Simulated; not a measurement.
# Single-point calculation of KFe2As2

The run: single-point calculation of KFe2As2 (5 atoms in the cell). Method and program: DFT RPBE, scalar-relativistic, plane waves, PAW, spin-polarised.

The structure derives from a Materials Project entry. It belongs to a series of runs on one base structure; here: input drawn at random. Figures and captions count atoms from 1; the log counts them from 0 in places.

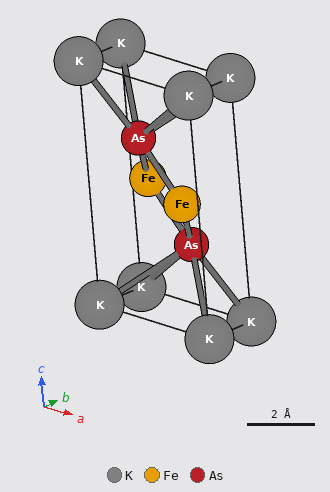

**Figure 1.** The structure as given in the input (ball-and-stick view of the reduced cell, seen slightly off an axis).

### Input file
```yaml
crystal:
  lattice:
    - [0.0, 2.5574512649, 7.4425632827]
    - [2.5556916466, 0.0, 7.4425632827]
    - [2.5556916466, 2.5574512649, 0.0]
  atoms:
    - { symbol: K, position: [0.0, 0.0, 0.0] }
    - { symbol: Fe, position: [0.25, 0.25, 0.25], spin: 1.5 }
    - { symbol: Fe, position: [0.75, 0.75, 0.75], spin: 1.5 }
    - { symbol: As, position: [0.64577859, 0.64577859, 0.35422141] }
    - { symbol: As, position: [0.35422141, 0.35422141, 0.64577859] }
basis:
  ecutwfc: 420
kpoints:
  mp_grid: { grid: [2, 2, 2], shift: [0, 0, 0.5] }
hamiltonian:
  xc: rpbe
scf:
  occupations: { method: gaussian, width: 0.1 }
  lower_state_search: "off"
output:
  forces: true
  stress: true
  eigenvalues: true
  populations: true
magnetization:
  spin_polarized: true
```

Hardware: 1 thread of an x86-64 CPU, shared host.

Launched with:
```bash
dft run input.yaml --threads 1 --pin off --max-ram 1331MiB --backend cpu --events-out ev --progress --plain --runs-dir out
```

### The program's output
```
Warning: crystal.symmetry: narrowed to the stabiliser of the k-point mesh — unitary ops 8 → 2; excluded 6 operations that carry a point of the 2×2×2 mesh (shift [0, 0, 0.5]) off the mesh (the run samples exactly the mesh kpoints.mp_grid names, as under crystal.symmetry.detect: false, and its converged state has the mesh's symmetry, not the crystal's; ε∞, the Born charges and the force constants of a linear response (`dielectric:` by the response, `phonons.method: dfpt`) are averaged over those of the crystal's operations that the state keeps within a tolerance, where `mesh_tensors`, `unaveraged_element` or `gamma_mean_max_change_ev_ang2` stands beside them; a row that `dielectric.field_direction` solves alone is averaged likewise, with nothing beside; a Γ-centred mesh of equal divisions is mapped onto itself by every operation and keeps the whole group, as does a half-shifted one under kpoints.further_shifts: images)
basis.fft_grid_basis auto: the FFT boxes are laid along the combinations [[1, -1, 0], [0, 1, 0], [0, 0, 1]] of the cell's own vectors, 3.616, 7.869 and 3.616 Å long. The dense box has 25×54×25 points. Along the cell's own vectors, as sized, it would have 54×54×25, 2.16 times as many. basis.fft_grid_basis: typed keeps the cell's own vectors: state it where this run's energies or levels are differenced outside the engine with another run's, or held beside a run that keeps those vectors.
Engine: dft, x86_64-unknown-linux-gnu
Pseudopotentials: kind: paw
Pseudopotential: K, paw, valence charge 9, recommended cutoff 420 eV (normal), K.paw
Pseudopotential: Fe, paw, valence charge 16, recommended cutoff 420 eV (normal), Fe.paw
Pseudopotential: As, paw, valence charge 15, recommended cutoff 420 eV (normal), As.paw
Functional definition: RPBE
  parameter kappa = 0.804
  parameter beta = 0.06672455060314922
  exchange = rpbe_x(kappa = kappa, mu = beta*pi^2/3)
  correlation = pbe_c(beta = beta)
Crystal: 5 atoms, lattice volume = 97.290 Å³
Basis set: ecut = 420 eV, 1901 PW (Γ), FFT grids on a1−a2, a2, a3, exchange–correlation on 50×108×50 points (8 copies of the dense FFT grid, shifted against one another)
Bands: 45, of which v1, the nominal top of the filled ones, is band 36 counted from 1 (35 counted from 0)
Symmetry: 2 space group operations
k-points: 4 of 8
Non-local potential: K, projectors of the file, l = 0: 3, l = 1: 2, l = 2: 2
Non-local potential: Fe, projectors of the file, l = 0: 3, l = 1: 2, l = 2: 3, l = 3: 1
Non-local potential: As, projectors of the file, l = 0: 2, l = 1: 2, l = 2: 3, l = 3: 1
PAW form: soft (Blöchl's): semilocal exchange-correlation on the pseudo side does not see the compensation charge
PAW frozen core: K, regenerated for the run's functional, and the local potential with it (the file was generated under x = pbe(κ = 0.804, μ = 0.2195149727645171), c = pbe(β = 0.06672455060314922))
PAW frozen core: Fe, regenerated for the run's functional, and the local potential with it (the file was generated under x = pbe(κ = 0.804, μ = 0.2195149727645171), c = pbe(β = 0.06672455060314922))
PAW frozen core: As, regenerated for the run's functional, and the local potential with it (the file was generated under x = pbe(κ = 0.804, μ = 0.2195149727645171), c = pbe(β = 0.06672455060314922))
PAW one-centre angular grid: K, 110 points (default); XC on 64 Gauss nodes
PAW one-centre angular grid: Fe, 590 points (default); XC on 64 Gauss nodes
PAW one-centre angular grid: As, 590 points (default); XC on 64 Gauss nodes
Initial density: superposition of atomic densities (chi_scale 0.1, normalization cell, long waves kept (reshape's long-wave potential 0.13 eV rms))
Starting moments: Σ|m| = 3 μB on 2 of 5 sites
Initial wavefunctions: pseudopotential atomic-orbital guess
Functional: x = rpbe, c = pbe(β = 0.06672455060314922)
SCF iter   1: F=—  HF=-20240.341714 eV  |F-HF|=—  |Δ(HF+E_count)|=         —  Δρ=1.04e-1 (↑4.68e-2 ↓1.04e-1)  dr2=3.36e1  dr2_m=1.04e0  M=1.000 μB ∫|m|=2.115 μB  β_m=0.30  ethr=3.10e-3  ⟨swp⟩=6.5  Hψ=1331  notcnv=0  defer=1
preconditioner: auto → Kerker (q_TF=auto, 2.589 Å⁻¹)  [metal: Δε(μ)=0.077 eV  Ē_g=9.233 eV  σ=0.100 eV  W_gap=0.40  n_scr=26 (ndim 8)  ℏωp=21.6 eV  f_vac=0.001  D(μ)=6.10/eV (n_scr^D=50)]
spin=Collinear: Kerker preconditioning applied to the charge; magnetization (m = ρ↑ − ρ↓) channel mixes plain (no charge-response kernel on spin).
SCF iter   2: F=—  HF=-20238.818805 eV  |F-HF|=—  |Δ(HF+E_count)|=    1.52e0  Δρ=7.66e-2 (↑3.98e-2 ↓7.66e-2)  dr2=8.88e0  dr2_m=4.99e-1  M=3.258 μB ∫|m|=3.453 μB  β_m=1.00  ethr=3.10e-3  ⟨swp⟩=3.4  Hψ=787  notcnv=0  defer=32
SCF iter   3: F=—  HF=-20237.805624 eV  |F-HF|=—  |Δ(HF+E_count)|=    1.01e0  Δρ=2.01e-2 (↑1.65e-2 ↓2.01e-2)  dr2=1.00e0  dr2_m=1.21e-2  M=3.117 μB ∫|m|=3.493 μB  β_m=1.00  ethr=3.10e-3  ⟨swp⟩=3.0  Hψ=680  notcnv=0  defer=28
SCF iter   4: F=—  HF=-20237.749603 eV  |F-HF|=—  |Δ(HF+E_count)|=   5.60e-2  Δρ=2.34e-2 (↑1.58e-2 ↓2.34e-2)  dr2=1.66e0  dr2_m=2.08e-2  M=2.752 μB ∫|m|=3.344 μB  β_m=0.30  ethr=1.41e-3  ⟨swp⟩=3.0  Hψ=692  notcnv=0  defer=28
SCF iter   5: F=—  HF=-20237.674600 eV  |F-HF|=—  |Δ(HF+E_count)|=   7.50e-2  Δρ=1.37e-2 (↑5.97e-3 ↓1.37e-2)  dr2=1.70e-1  dr2_m=7.00e-2  M=3.285 μB ∫|m|=3.726 μB  β_m=1.00  ethr=1.41e-3  ⟨swp⟩=2.8  Hψ=505  notcnv=0  defer=28
SCF iter   6: F=—  HF=-20237.680274 eV  |F-HF|=—  |Δ(HF+E_count)|=   5.67e-3  Δρ=2.75e-3 (↑1.37e-3 ↓2.75e-3)  dr2=1.38e-2  dr2_m=7.57e-4  M=3.248 μB ∫|m|=3.761 μB  β_m=1.00  ethr=2.40e-4  ⟨swp⟩=2.5  Hψ=533  notcnv=0  defer=28
SCF iter   7: F=—  HF=-20237.720332 eV  |F-HF|=—  |Δ(HF+E_count)|=   4.01e-2  Δρ=1.91e-3 (↑1.25e-3 ↓1.91e-3)  dr2=5.89e-3  dr2_m=1.30e-3  M=3.257 μB ∫|m|=3.806 μB  β_m=1.00  ethr=1.95e-5  ⟨swp⟩=2.9  Hψ=599  notcnv=0  defer=28
SCF iter   8: F=—  HF=-20237.741989 eV  |F-HF|=—  |Δ(HF+E_count)|=   2.17e-2  Δρ=1.28e-3 (↑1.13e-3 ↓1.28e-3)  dr2=9.96e-4  dr2_m=1.07e-3  M=3.276 μB ∫|m|=3.845 μB  β_m=1.00  ethr=8.29e-6  ⟨swp⟩=2.0  Hψ=615  notcnv=0  defer=28
SCF iter   9: F=—  HF=-20237.754449 eV  |F-HF|=—  |Δ(HF+E_count)|=   1.25e-2  Δρ=1.34e-3 (↑1.07e-3 ↓1.34e-3)  dr2=7.44e-4  dr2_m=1.09e-3  M=3.301 μB ∫|m|=3.884 μB  β_m=1.00  ethr=1.40e-6  ⟨swp⟩=2.0  Hψ=620  notcnv=0  defer=28
SCF iter  10: F=—  HF=-20237.762389 eV  |F-HF|=—  |Δ(HF+E_count)|=   7.94e-3  Δρ=1.51e-3 (↑5.72e-4 ↓1.51e-3)  dr2=2.50e-3  dr2_m=8.39e-4  M=3.327 μB ∫|m|=3.920 μB  β_m=1.00  ethr=1.05e-6  ⟨swp⟩=2.0  Hψ=614  notcnv=0  defer=28
SCF iter  11: F=—  HF=-20237.767052 eV  |F-HF|=—  |Δ(HF+E_count)|=   4.66e-3  Δρ=7.36e-4 (↑7.36e-4 ↓5.85e-4)  dr2=4.86e-4  dr2_m=8.29e-5  M=3.324 μB ∫|m|=3.932 μB  β_m=0.30  ethr=1.05e-6  ⟨swp⟩=2.0  Hψ=617  notcnv=0  defer=28
Mixer restart at iter 11: flushing history
spin-set hold released at iteration 11 (site moments contracting): the magnetisation degrees of freedom join the quasi-Newton model from the next iteration; the mixer history was flushed
SCF iter  12: F=—  HF=-20237.770948 eV  |F-HF|=—  |Δ(HF+E_count)|=   3.90e-3  Δρ=1.06e-3 (↑8.05e-4 ↓1.06e-3)  dr2=4.04e-4  dr2_m=7.26e-4  M=3.346 μB ∫|m|=3.956 μB  β_m=0.65  ethr=6.85e-7  ⟨swp⟩=2.1  Hψ=618  notcnv=0  defer=28
SCF iter  13: F=—  HF=-20237.775628 eV  |F-HF|=—  |Δ(HF+E_count)|=   4.68e-3  Δρ=1.92e-3 (↑1.92e-3 ↓6.83e-4)  dr2=1.40e-3  dr2_m=1.41e-3  M=3.375 μB ∫|m|=3.997 μB  β_m=0.82  ethr=5.69e-7  ⟨swp⟩=2.0  Hψ=617  notcnv=0  defer=28
SCF iter  14: F=—  HF=-20237.777638 eV  |F-HF|=—  |Δ(HF+E_count)|=   2.01e-3  Δρ=2.86e-3 (↑5.36e-4 ↓2.86e-3)  dr2=1.23e-2  dr2_m=1.55e-3  M=3.431 μB ∫|m|=4.061 μB  β_m=0.40  ethr=5.69e-7  ⟨swp⟩=2.1  Hψ=647  notcnv=0  defer=28  recentre
SCF iter  15: F=—  HF=-20237.776142 eV  |F-HF|=—  |Δ(HF+E_count)|=   1.50e-3  Δρ=7.91e-4 (↑6.69e-4 ↓7.91e-4)  dr2=4.84e-4  dr2_m=4.57e-4  M=3.409 μB ∫|m|=4.036 μB  β_m=0.76  ethr=5.69e-7  ⟨swp⟩=2.0  Hψ=660  notcnv=0  defer=28
SCF iter  16: F=—  HF=-20237.776821 eV  |F-HF|=—  |Δ(HF+E_count)|=   6.79e-4  Δρ=3.97e-4 (↑3.97e-4 ↓2.19e-4)  dr2=2.08e-4  dr2_m=7.35e-5  M=3.453 μB ∫|m|=4.098 μB  β_m=0.84  ethr=5.69e-7  ⟨swp⟩=2.0  Hψ=607  notcnv=0  defer=28
SCF iter  17: F=—  HF=-20237.776836 eV  |F-HF|=—  |Δ(HF+E_count)|=   1.58e-5  Δρ=2.79e-4 (↑7.35e-5 ↓2.79e-4)  dr2=1.80e-4  dr2_m=2.13e-5  M=3.442 μB ∫|m|=4.083 μB  β_m=0.74  ethr=2.94e-7  ⟨swp⟩=2.0  Hψ=419  notcnv=0  defer=28
SCF iter  18: F=—  HF=-20237.776818 eV  |F-HF|=—  |Δ(HF+E_count)|=   1.84e-5  Δρ=7.43e-5 (↑2.70e-5 ↓7.43e-5)  dr2=1.26e-5  dr2_m=1.21e-6  M=3.443 μB ∫|m|=4.085 μB  β_m=0.75  ethr=2.54e-7  ⟨swp⟩=2.0  Hψ=379  notcnv=0  defer=28
SCF iter  19: F=—  HF=-20237.776829 eV  |F-HF|=—  |Δ(HF+E_count)|=   1.07e-5  Δρ=2.86e-5 (↑2.86e-5 ↓2.11e-5)  dr2=9.20e-7  dr2_m=3.71e-7  M=3.443 μB ∫|m|=4.085 μB  β_m=0.82  ethr=1.77e-8  ⟨swp⟩=2.0  Hψ=529  notcnv=0  defer=28
SCF iter  20: F=—  HF=-20237.776829 eV  |F-HF|=—  |Δ(HF+E_count)|=   7.01e-7  Δρ=6.49e-6 (↑5.27e-6 ↓6.49e-6)  dr2=1.36e-7  dr2_m=9.40e-9  M=3.442 μB ∫|m|=4.084 μB  β_m=0.91  ethr=1.30e-9  ⟨swp⟩=2.0  Hψ=559  notcnv=0  defer=28
SCF iter  21: F=—  HF=-20237.776829 eV  |F-HF|=—  |Δ(HF+E_count)|=   9.66e-8  Δρ=6.08e-6 (↑4.57e-6 ↓6.08e-6)  dr2=1.14e-7  dr2_m=1.60e-9  M=3.441 μB ∫|m|=4.084 μB  β_m=0.95  ethr=1.41e-10  ⟨swp⟩=11.1  Hψ=1422  notcnv=0
SCF iter  22: F=-20237.776829 eV  HF=-20237.776829 eV  |F-HF|=1.02e-9  |Δ(HF+E_count)|=   5.03e-9  Δρ=1.49e-6 (↑1.49e-6 ↓1.07e-6)  dr2=4.55e-9  dr2_m=2.67e-10  M=3.441 μB ∫|m|=4.084 μB  ethr=1.41e-10  ⟨swp⟩=3.5  Hψ=1024  notcnv=0
SCF 1 converged in 22 iterations: F = -20237.776829 eV  dr2 = 4.55e-9
  greatest PAW one-centre occupation: 1.001 electrons in one spin orbital (limit 2), on the Fe atom at site 2 (counted from 0), in its partial waves of l = 1
```

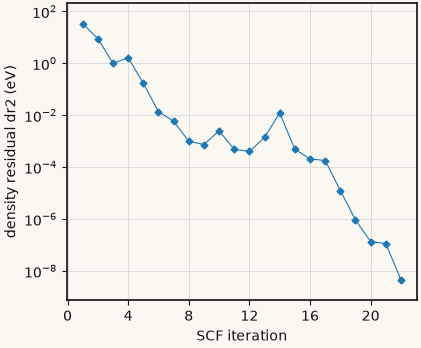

**Figure 2.** Convergence of the self-consistent field: density residual dr2 against the SCF iteration. The residual falls unevenly and jumps up by a factor of two or more 3 times on the way down.

```
SCF converged after 22 iterations
Magnetization: 3.4414 μB (37.2207 up, 33.7793 down)
Absolute magnetization: 4.0814 μB (∫|ρ↑−ρ↓|, with the PAW one-centre terms)
Spin contamination: 0.1455 ħ² per cell (⟨S²⟩ above its minimum at these occupations)
Per-site moments (μB) at R_I (Å): [(0.0012327017165239755, 1.3829623400670452), (1.7971017052239633, 0.9826432743936983), (1.797101705223963, 0.9826432743936983), (-0.08168499007011976, 0.9826432743936983), (-0.08168499007012038, 0.9826432743936985)]
Free energy (F): -20237.776829 eV
Harris-Foulkes:  -20237.776829 eV  (|F-HF|=1.02e-9)
Internal energy: -20237.759784 eV  (E = F + TS)
E sigma→0 (E₀):  -20237.768307 eV
Entropy (-TS):   -0.017046 eV (-3.409 meV/atom)
Fermi energy:    10.849214 eV
--- Per-component energies (eV) ---
  E_band       = -1174.685524
  E_kinetic    = 1166.395034
  E_local      = -12939.192745  (includes V_loc(G=0)·N_el)
  E_nonlocal   = -896.162824
  E_hartree    = 6140.971442
  E_xc         = -532.109099
  E_vxc        = -629.248931  (∫ρ·V_xc dr)
  E_paw        = -7209.438177  (= ΣΔE_a)
  E_vpaw       = -158.425532  (= ΣTr[D̂ρ^β])
  E_aug_tail   = 0.001614  (compensation charges beyond the density's cutoff)
  E_ewald      = -5967.611176
  E_core_change = -0.613853  (= ΣΔE_core)
  E_smearing   = -0.017046  (= −TS)
  E_closure    = 0.000000  (closes the sum)
  Σ components = -20237.776829   (vs F -20237.776829, Δ=0.00e0)
--- Forces (eV/Å), atoms counted from 1 ---
  atom   1  K      0.00000000     0.00000000     0.00000000
  atom   2  Fe     0.04183984     0.04151881    -0.04816628
  atom   3  Fe    -0.04183984    -0.04151881     0.04816628
  atom   4  As    -0.04341265    -0.04337087    -0.40339917
  atom   5  As     0.04341265     0.04337087     0.40339917
  max |Σ_I F_I| component: 0.00e0 eV/Å
--- Stress (GPa, compression-positive) ---
        4.668185       0.448032       0.173213
        0.448032       4.590352       0.172968
        0.173212       0.172967       4.862743
  P = ⅓ Tr σ = 4.7071 GPa (47.071 kbar)
--- Band table (eV; the first three rows and the last of 8) ---
  k-point 0 ↑: bands = ["-77.4367", "-77.4070", "-43.6428", "-43.5441", "-43.5217", "-43.4225", "-43.1956", "-43.1664", "-24.4465", "-24.4452", "-24.4295", "-24.4292", "-24.4157", "-24.4153", "-24.3858", "-24.3852", "-24.3669", "-24.3667", "-20.1102", "-3.6768", "-3.6020", "-3.4207", "-0.9202", "-0.0015", "5.9771", "6.2536", "6.5838", "7.0940", "7.6425", "7.7261", "8.3554", "8.8639", "9.0519", "9.2317", "9.6192", "9.6618", "11.1263", "11.5393", "11.8963", "13.2955", "15.0612", "15.3373", "16.5561", "16.7153", "17.3263"]
  k-point 1 ↑: bands = ["-77.4218", "-77.4216", "-43.6255", "-43.6246", "-43.4437", "-43.4437", "-43.1807", "-43.1806", "-24.4419", "-24.4419", "-24.4305", "-24.4304", "-24.4168", "-24.4167", "-24.3855", "-24.3854", "-24.3662", "-24.3660", "-20.0745", "-3.8460", "-3.5876", "-3.4995", "0.1980", "0.2012", "5.8876", "5.9390", "7.2754", "7.4668", "7.6943", "7.7252", "8.0939", "8.1033", "8.6116", "8.7139", "9.2038", "9.2357", "10.2793", "10.5648", "11.6564", "11.6922", "14.8994", "15.5779", "15.7742", "16.4580", "16.9935"]
  k-point 2 ↑: bands = ["-77.4218", "-77.4216", "-43.6255", "-43.6246", "-43.4437", "-43.4437", "-43.1807", "-43.1806", "-24.4419", "-24.4419", "-24.4305", "-24.4304", "-24.4168", "-24.4167", "-24.3855", "-24.3854", "-24.3662", "-24.3660", "-20.0745", "-3.8460", "-3.5876", "-3.4995", "0.1984", "0.2008", "5.8862", "5.9406", "7.2748", "7.4674", "7.6951", "7.7242", "8.0930", "8.1043", "8.6098", "8.7155", "9.2034", "9.2363", "10.2793", "10.5645", "11.6571", "11.6911", "14.8992", "15.5782", "15.7734", "16.4611", "16.9951"]
  k-point 3 ↓: bands = ["-75.3573", "-75.3256", "-41.4884", "-41.4226", "-41.3689", "-41.3408", "-41.3224", "-41.2896", "-24.4667", "-24.4652", "-24.4518", "-24.4516", "-24.4344", "-24.4340", "-24.3989", "-24.3984", "-24.3808", "-24.3805", "-20.1104", "-3.6681", "-3.6168", "-3.4213", "-0.9127", "-0.1423", "6.4307", "6.7406", "7.3699", "8.1658", "8.1805", "8.9306", "9.2529", "10.0675", "10.3916", "10.8216", "11.2315", "11.6370", "12.0152", "12.6161", "12.7666", "13.9725", "14.6561", "15.8961", "16.4764", "16.9318", "17.8206"]
--- Löwdin populations: 5 sites ---
  site symbol       q [e]    m [muB]
     0      K      8.2701     0.0011
     1     Fe     15.5529     1.8661
     2     Fe     15.5529     1.8661
     3     As     15.5520    -0.1290
     4     As     15.5520    -0.1290
  spilling = 0.007323 (of n_electrons = 71.000000)
```

### File populations.tsv
```
# site	symbol	l	j	q_up	q_dn
# orbitals = lowdin
# n_electrons = 71.000000
# spilling = 0.007323
0	K	0_3S	-	0.989603	0.989794
0	K	0_4S	-	0.156018	0.153631
0	K	1_3P	-	2.990009	2.991087
1	Fe	0_3S	-	0.990357	0.990927
1	Fe	0_4S	-	0.314229	0.285041
1	Fe	1_3P	-	2.997656	2.997170
1	Fe	2_3D	-	4.407290	2.570256
2	Fe	0_3S	-	0.990357	0.990927
2	Fe	0_4S	-	0.314229	0.285041
2	Fe	1_3P	-	2.997656	2.997170
2	Fe	2_3D	-	4.407290	2.570256
3	As	0_4S	-	0.870079	0.864536
3	As	1_4P	-	1.842034	1.976925
3	As	2_3D	-	4.999398	4.999076
4	As	0_4S	-	0.870079	0.864536
4	As	1_4P	-	1.842034	1.976925
4	As	2_3D	-	4.999398	4.999076
```

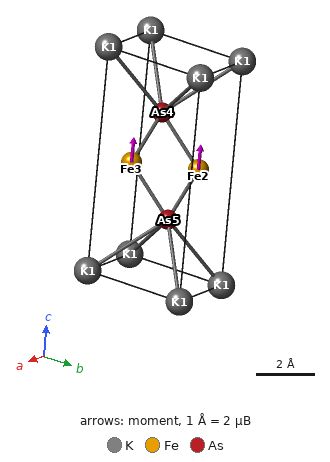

**Figure 3.** Magnetic moments of the sites as pink arrows (ball-and-stick view of the reduced cell, seen slightly off an axis; atoms are numbered from 1 in the order of the input); small moments hardly show. The run is collinear, so the axis drawn is arbitrary. Site moments: Fe2, Fe3 (1.80 μB); As4, As5 (−0.08 μB). They are counted near the atoms and needn't add up to the moment of the cell.

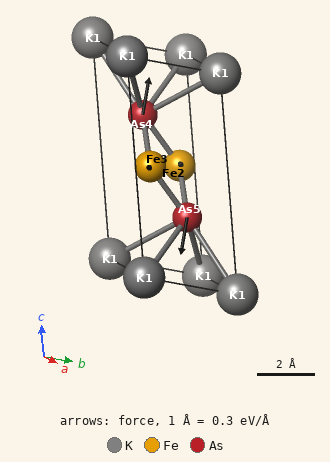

**Figure 4.** Forces on the atoms as black arrows (ball-and-stick view of the reduced cell, seen slightly off an axis; atoms are numbered from 1 in the order of the input). The largest act on As4, As5 (0.41 eV/Å). 

### Summary

| quantity | value |
| --- | --- |
| outcome | converged |
| space group (tolerance 0.01 Å) | I4/mmm (139) |
| electrons treated | 71 |
| free energy | −20237.7768 eV |
| Fermi energy | 10.849 eV |
| gap on the k-point mesh | none (metallic) |
| net moment of the cell | 3.44 μB |
| integrated absolute moment | 4.08 μB |
| pressure | 4.71 GPa |
| largest force (length of the vector) | 0.408 eV/Å |
| wall time | 15 s |
| peak memory | 0.39 GiB |

The k-point mesh is coarse (a preliminary or cheap run), so energies and forces are approximate. Warnings of the run: the k-point mesh lowers the symmetry that the run can use.
